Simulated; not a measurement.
## STM study: Ti3Au(100) (Pm-3m bulk, 6 atomic planes (those closer than 0.6 Å count as one), 10 Å, TiAu-terminated)

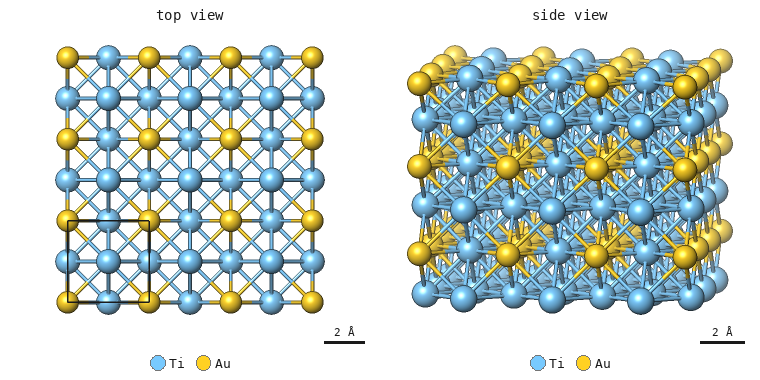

The relaxed structure from above and from the side.

All numbers here come from DFT PBE, scalar-relativistic, plane waves, PAW. Cutoff 420 eV, 14 × 14 k-points, Gaussian smearing 0.1 eV, dipole correction. The slab is a cut without reconstruction beyond its cell, at the source's lattice constants, with its lower half held fixed and the rest relaxed. No spin polarisation. Spin–orbit coupling is left out; with Au it can shift levels and gaps. The run couldn't confirm all of its levels under its output density. The run warns that the functional's potential is rough in the thin density of the vacuum, where the tip is; weak contrasts and barriers may feel it.

Images follow the Tersoff–Hamann model: the current is the local density of the sample's states between the Fermi level and the bias, at the tip's centre. Bias windows are sharp sums over the levels of the k mesh.

```
CELL_PARAMETERS angstrom
4.14700 0.00000 0.00000
0.00000 4.14700 0.00000
0.00000 0.00000 27.36750
ATOMIC_POSITIONS crystal
Ti 0.00000 0.50000 0.31059
Ti 0.50000 0.00000 0.31059
Ti 0.50000 0.50000 0.38635
Au 0.00000 0.00000 0.38635
Ti 0.00000 0.50000 0.46212
Ti 0.50000 0.00000 0.46212
Ti 0.50000 0.50000 0.53424
Au 0.00000 0.00000 0.53525
Ti 0.00000 0.50000 0.60819
Ti 0.50000 0.00000 0.60819
Ti 0.50000 0.50000 0.67886
Au 0.00000 0.00000 0.67640
```

### 1. One image

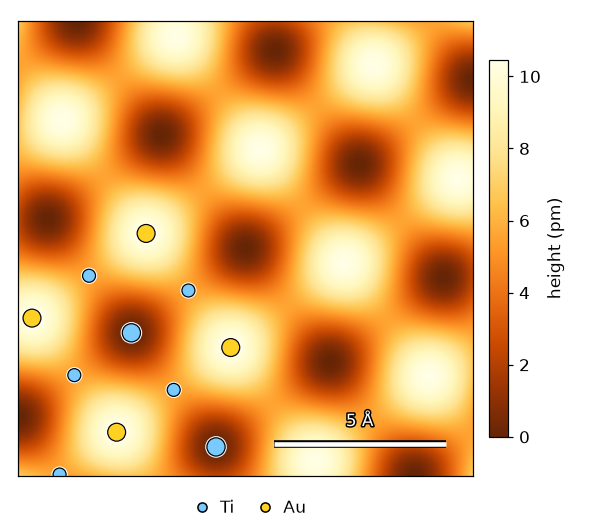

Constant-current image at a set point of 3.2 × 10⁻⁵ e/Å³ of this surface, sample bias +1.00 V. The atoms seen from above are drawn over one corner (deeper ones smaller).

**Which atoms or sites appear bright, which dark, and how strong is the contrast?**

The brightest spots lie over the top Au atoms; the darkest points are over the top Ti atoms. The corrugation is 10 pm at a mean tip height of 5.0 Å. So weak a contrast (10 pm) depends on the k-mesh and on the tip.

### 2. Approach curves

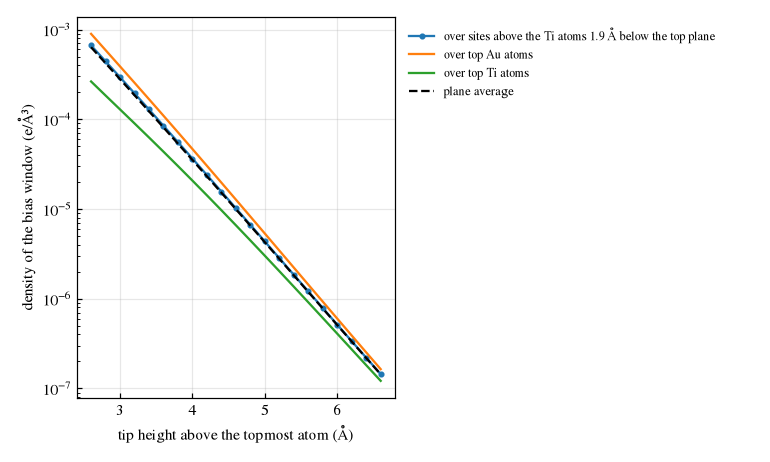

Approach curves over this surface at a sample bias of +0.50 V.

**Estimate the decay constant and the apparent barrier, and compare with the vacuum level, which the run puts 3.85 eV above zero bias.**

Near 4 Å the plane average falls as exp(−2.09 z/Å), a factor of 8.1 per ångström, which gives an apparent barrier of 4.2 eV (0.952 eV Å² times the slope squared). The upper edge of the window lies 3.35 eV under the vacuum level. The apparent barrier is above 3.35 eV. At 4 Å the 0.25 eV of states nearest the upper edge carry 25 % of the density. The value exceeds even the 3.85 eV between the vacuum level and the deepest states of the window, so their depth alone doesn't explain it. States away from the zone centre decay faster, since their momentum along the surface adds to the barrier, and that may account for the rest.

### 3. States by depth

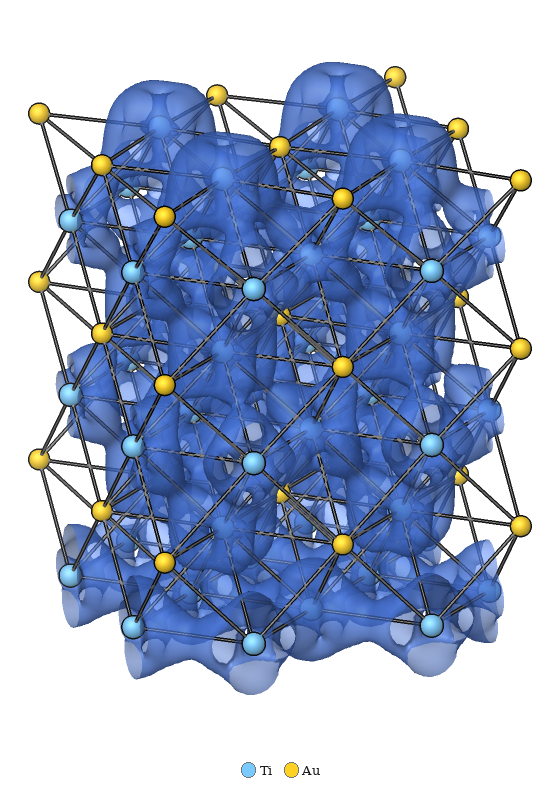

Density of all states between +0.25 and +0.50 eV (zero: the Fermi level) of this surface: blue isosurface at 1.7 × 10⁻² e/Å³, seen from the side, tilted.

The picture shows the smooth PAW orbitals' density alone, which lacks about 33 % of these states' charge, near the nuclei; the shares below count all of it.

**How is this energy window spread over the atomic planes?**

The window holds 3.9 states per cell. Shares by plane (space cut midway between planes), top to bottom: TiAu 15 %, Ti (2 atoms) 16 %, TiAu 13 %, Ti (2 atoms) 18 %, TiAu 13 %, Ti (2 atoms) 24 %; the outer planes' shares include the vacuum, and density in a gap between layers is shared out between the planes on either side.

### 4. Bias series

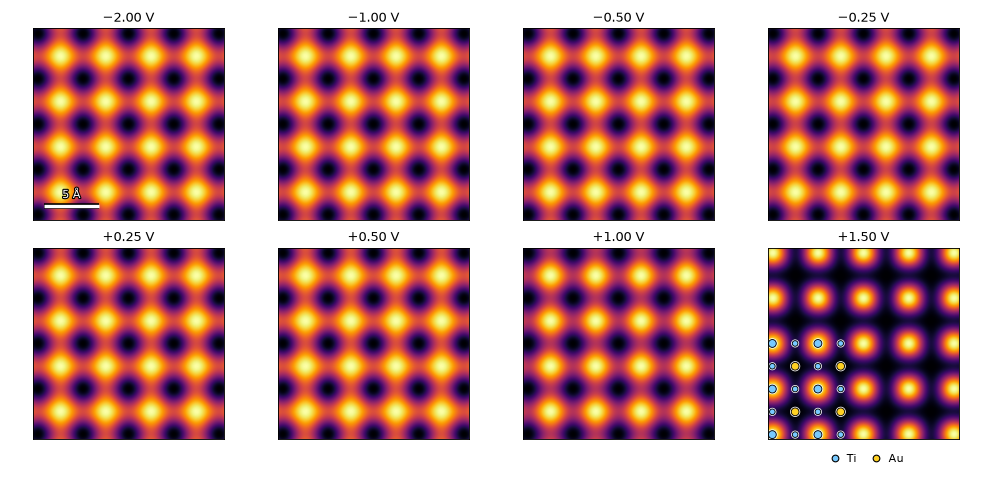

Constant-height images of this surface at 8 sample biases, each on its own colour scale; the last has the atoms seen from above drawn over one corner (deeper ones smaller).

**How do the images change with bias?**

```tsv
bias	height (Å)	bright/dark	brightest over
−2.00 V	4.5	1.4	top Au atoms
−1.00 V	4.5	1.9	top Au atoms
−0.50 V	4.5	2.2	top Au atoms
−0.25 V	4.5	2.2	top Au atoms
+0.25 V	4.5	2.3	top Au atoms
+0.50 V	4.5	2	top Au atoms
+1.00 V	4.5	1.3	top Au atoms
+1.50 V	4.5	1.1	top Ti atoms
```

The slab has states at the Fermi level, so this model gives a current down to small biases. Its work function (top face) is 3.85 eV.

The weakest contrasts here depend on the k mesh and on the tip.

Time and hardware: of two timed runs behind this (inputs of 12 atoms), the shorter needed 99 s of wall time and the longer 3.3 min, on 2 threads of Intel Xeon Platinum 8259CL (Skylake/Cascade Lake). Among them: PBE relaxation, 99 s. Launch command: `dft run input.yaml --threads 2 --pin off --max-ram 4423MiB --backend cpu --events-out ev --progress --plain --runs-dir out`. The hosts were shared with other jobs. The program was a development build.
